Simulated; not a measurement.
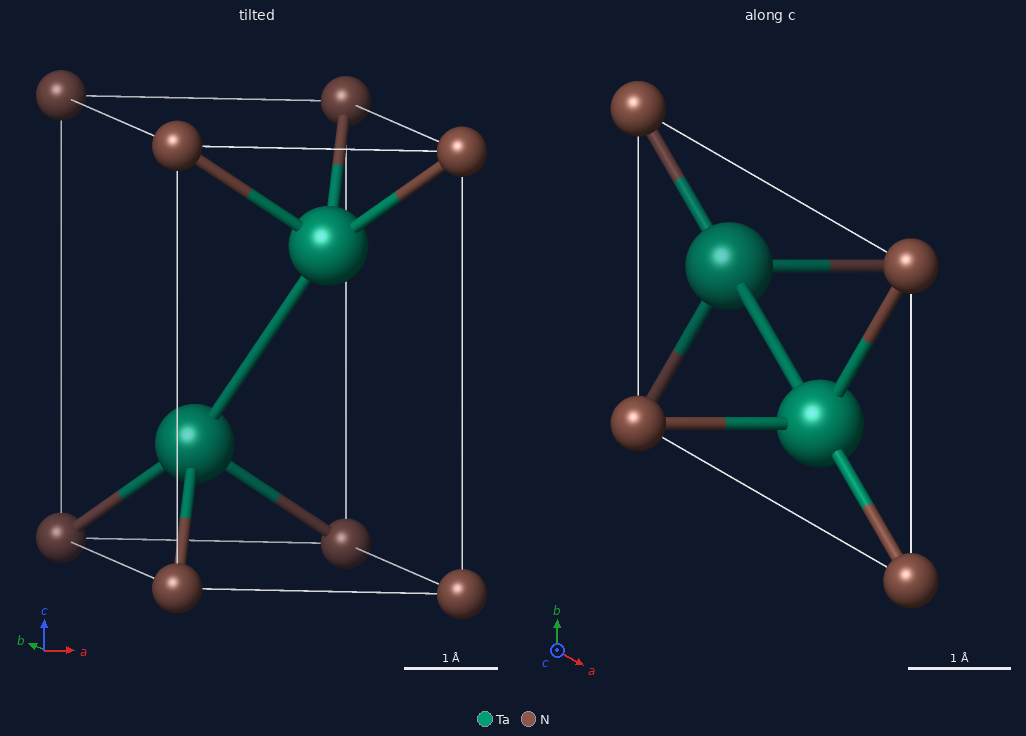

Structure drawing (ball-and-stick), viewed slightly off an axis and along the c axis. Thin lines show the conventional unit cell, with boundary atoms drawn in all their periodic places. Cell: a = 3.10 Å, b = 3.10 Å, c = 4.88 Å, α = 90.00°, β = 90.00°, γ = 120.00°.

It goes back to a structure listed in the Materials Project. Earlier steps of the study may have refined or changed the cell and positions. It was the input of a calculation with the program.

**Describe the arrangement of the atoms.**

Its composition is Ta2N. Space group P-3m1 (No. 164), lattice primitive hexagonal. There are 3 atoms in the cell: 2 Ta, 1 N. Counting atoms within bonding range gives coordination numbers of Ta 15 and N 6.

Run with DFT PBE, scalar-relativistic, plane waves, PAW and these settings: E_cut = 420 eV, k-grid 18×18×10, Gaussian smearing of 0.1 eV, no spin polarisation.

**How large a gap does the method give, if there is one?**

No gap: in this calculation bands cross the Fermi level.

**State the Bader charges by element.**

Ta +0.89 e; N -1.79 e.

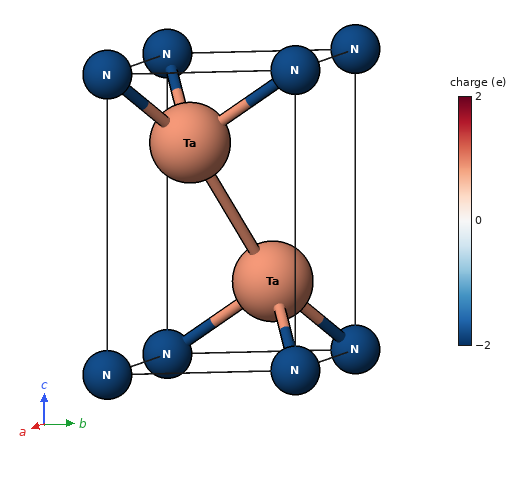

The atoms coloured by those charges. The run's cell of 3 atoms is drawn.

**Is this an equilibrium geometry for the method given?**

Yes. All forces vanish to within 0.01 eV/Å. The pressure is 0.0 GPa, close to zero.

The PBE single point behind this (3 atoms in its input) took 70 s on one thread of Intel Xeon Platinum 8375C (Ice Lake), with a peak memory of 0.82 GiB. Command: `dft run input.yaml --threads 1 --pin off --max-ram 2560MiB --backend cpu --events-out ev --progress --plain --runs-dir out`. The host was shared with other jobs. The program was a development build.
